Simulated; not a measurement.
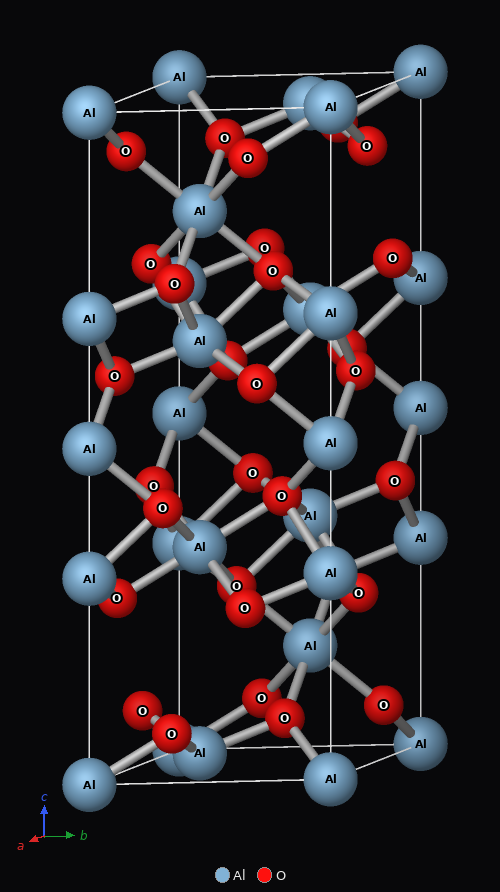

An orthographic ball-and-stick view of the structure, slightly off an axis. One conventional unit cell is outlined, and atoms on its boundary appear in each equivalent place.

Al₂O₃, space group R-3 (No. 148), a = 4.802 Å, b = 4.802 Å, c = 13.405 Å, α = 90.00°, β = 90.00°, γ = 120.00°. The structure was taken from a structure listed in the Materials Project. Earlier steps of the study may have refined or changed the cell and positions. It went into a calculation with the program.

This one geometry was computed with an electronic-structure code (DFT, plane waves, PAW) at four levels of theory: PBE0, HSE06, r2SCAN and PBE. It was relaxed beforehand with r2SCAN.

### Which level gives the highest pressure at this volume, and what does that say about its equilibrium volume?

Highest: PBE (7.3 GPa), which points to the largest equilibrium volume. Lowest, with the smallest volume: PBE0 (-0.8 GPa) and HSE06 (-0.8 GPa). Levels within 0.5 GPa of each other can't be told apart.

### How does the band gap change with the level of theory?

PBE: a gap of 6.03 eV, indirect; r2SCAN: a gap of 6.89 eV, indirect; HSE06: a gap of 7.88 eV, indirect; PBE0: a gap of 8.63 eV, indirect.

### Collect the results in a table.

| level | cutoff (eV) | k-mesh of the run's cell | gap (eV) | pressure (GPa) |
| --- | --- | --- | --- | --- |
| PBE0 | 420 | 4×4×4 | 8.63 | -0.8 |
| HSE06 | 420 | 4×4×4 | 7.88 | -0.8 |
| r2SCAN | 500 | 6×6×6 | 6.89 | 0.0 |
| PBE | 420 | 6×6×6 | 6.03 | 7.3 |

Gaps are taken on the k-mesh, the band path or extra points of each run.

Wall time of the runs with 10 atoms in the input: PBE band structure, 3.5 s; r2SCAN single point, 6.4 s; PBE0 single point, 53 s; HSE06 single point, 65 s. They ran on 4 threads of Arm Neoverse V2. Launch command: `dft run input.yaml --threads 4 --pin off --max-ram 6451MiB --backend cpu --events-out ev --progress --plain --runs-dir out`. The times give a sense of scale, and aren't a controlled comparison. The hosts were shared, so the times are rough. The program was a development build.
